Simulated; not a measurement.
System: MgO₂, space group R-3m (No. 166).

Structure:
```
CELL_PARAMETERS angstrom
1.60476 0.92651 3.49398
-1.60476 0.92651 3.49398
0.00000 -1.85302 3.49398
ATOMIC_POSITIONS crystal
Mg 0.00000 0.00000 0.00000
O 0.42879 0.42879 0.42879
O 0.57121 0.57121 0.57121
```

Computed with an electronic-structure code: biaxial strain in the xy plane and strain along z of a crystal, fractional coordinates fixed, by plane-wave density functional theory with PAW datasets, free energies less that of the undisturbed cell, pressure positive in compression. Level: r2SCAN, no spin polarisation.

```
       setting                   value
   wave cutoff                  500 eV
        k mesh                12×12×12
   occupations                Gaussian
smearing width                 0.05 eV
       k shift  (0, 0, 0) (mesh steps)
         start                as given
```

Describe the result: the map of the energy change and pressure over strain zz and strain xx = yy. The grid: strain zz −0.08, −0.04, 0, 0.04, 0.08 ; strain xx = yy −0.08, −0.04, 0, 0.04, 0.08.

At the origin the energy is lower than all eight neighbouring grid points, so a minimum lies at or close to the given structure. The energy change is least, 0 meV/atom, at strain zz of 0 and strain xx = yy of 0, and largest, 269 meV/atom, at strain zz of 0.08 and strain xx = yy of 0.08. The pressure is least, −22.56 GPa, at strain zz of 0.08 and strain xx = yy of 0.08, and largest, 47.38 GPa, at strain zz of −0.08 and strain xx = yy of −0.08.

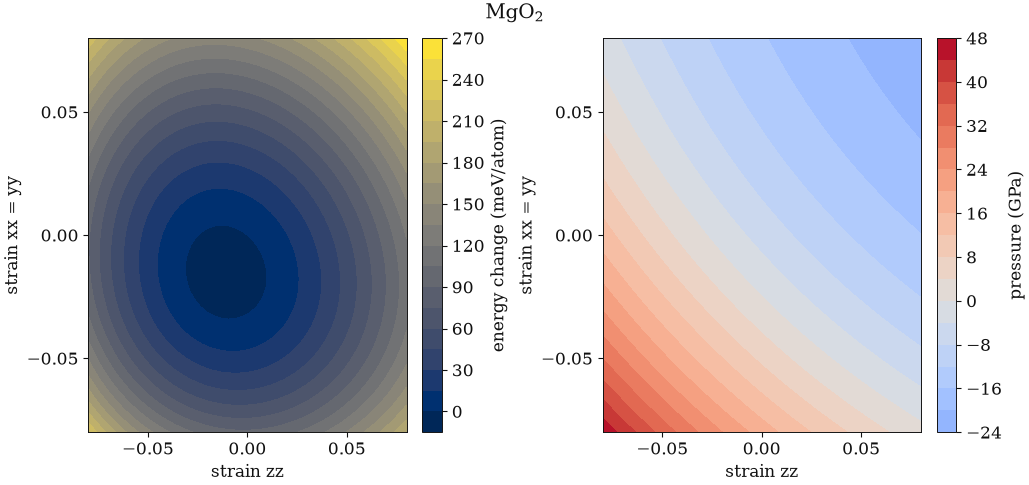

Note: reference crystal is not relaxed.

Run times: 25 of the runs behind this (r2SCAN single point; inputs of 3 atoms) took 7.4 to 31 s of wall time each (median 20 s), on one thread of Intel Xeon 6975P-C (Granite Rapids) or Intel Xeon at 2.5 GHz (Skylake/Cascade Lake). Launch command: `dft run input.yaml --threads 1 --pin off --max-ram 2560MiB --backend cpu --events-out ev --progress --plain --runs-dir out`. The hosts were shared, so the times are rough. The program was a development build.
